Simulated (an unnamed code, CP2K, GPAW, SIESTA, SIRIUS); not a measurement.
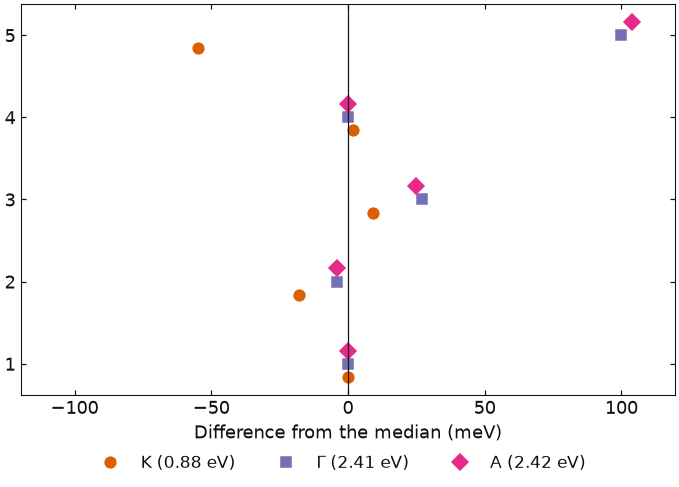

Lowest conduction level at each named k point, counted from the valence-band top at Γ, for MoSe$_{2}$, space group P6_3/mmc (No. 194), 6 atoms in the cell; a = 3.288 Å, c = 12.900 Å (hexagonal axes). Five programs ran PBEsol (no spin polarisation, no spin-orbit coupling) on the same cell and 9×9×2 k mesh. The plot shows each result less the median of the plane-wave and all-electron runs, which the legend gives.

Question: The programs are the unnamed code, CP2K, GPAW, SIESTA and SIRIUS LAPW. Which number lies farthest out, and which program is it likely to be?

Answer: Number 5, off by +104 meV at A; it is SIESTA (local basis). The numbers: 1 the unnamed code; 2 GPAW; 3 CP2K; 4 SIRIUS LAPW; 5 SIESTA.

The plane-wave and all-electron programs (unnamed code, GPAW and SIRIUS LAPW) agree within 21 meV at these points; their potentials differ as well, also in the shells treated as valence. CP2K departs by up to +27 meV (at Γ) and SIESTA departs by up to +104 meV (at A).

| program | kind | valence electrons | K (eV) | Γ (eV) | A (eV) |
| --- | --- | --- | --- | --- | --- |
| unnamed code | plane waves | 92 | 0.876 | 2.406 | 2.423 |
| GPAW | plane waves | 52 | 0.858 | 2.402 | 2.419 |
| CP2K | local basis | 52 | 0.885 | 2.433 | 2.448 |
| SIRIUS LAPW | all-electron | – | 0.878 | 2.406 | 2.423 |
| SIESTA | local basis | 92 | 0.821 | 2.506 | 2.527 |

Settings. Unnamed-code PAW, 420 eV cutoff, Fermi-Dirac smearing of 0.05 eV (unnamed code). PAW data sets generated in the run's folder for this functional, 600 eV cutoff, Fermi-Dirac smearing of 0.05 eV (GPAW). POTENTIAL_UZH Mo GTH-PBE-q14, Se GTH-PBE-q6; TZVP-MOLOPT-PBE-GTH basis, Fermi-Dirac smearing of 0.05 eV (CP2K). all-electron FP-LAPW, Fermi-Dirac smearing of 0.05 eV (SIRIUS). PseudoDojo 0.4 standard (PBEsol files), Fermi-Dirac smearing of 0.05 eV (SIESTA 5.4.2).

The cell's inner coordinates are idealised or old. Spin-orbit coupling is left out, which matters for Mo and Se. LDA, GGA and most meta-GGA functionals understate gaps. CP2K and SIESTA: the basis of atomic orbitals isn't converged, which shifts gaps and empty levels. The unnamed code: the PAW data sets were made with another functional. CP2K: the potentials were made for another functional.

Wall time with 6 atoms in the input: PBEsol single point in the unnamed code, 10 s, on one thread. The unnamed code was a development build.
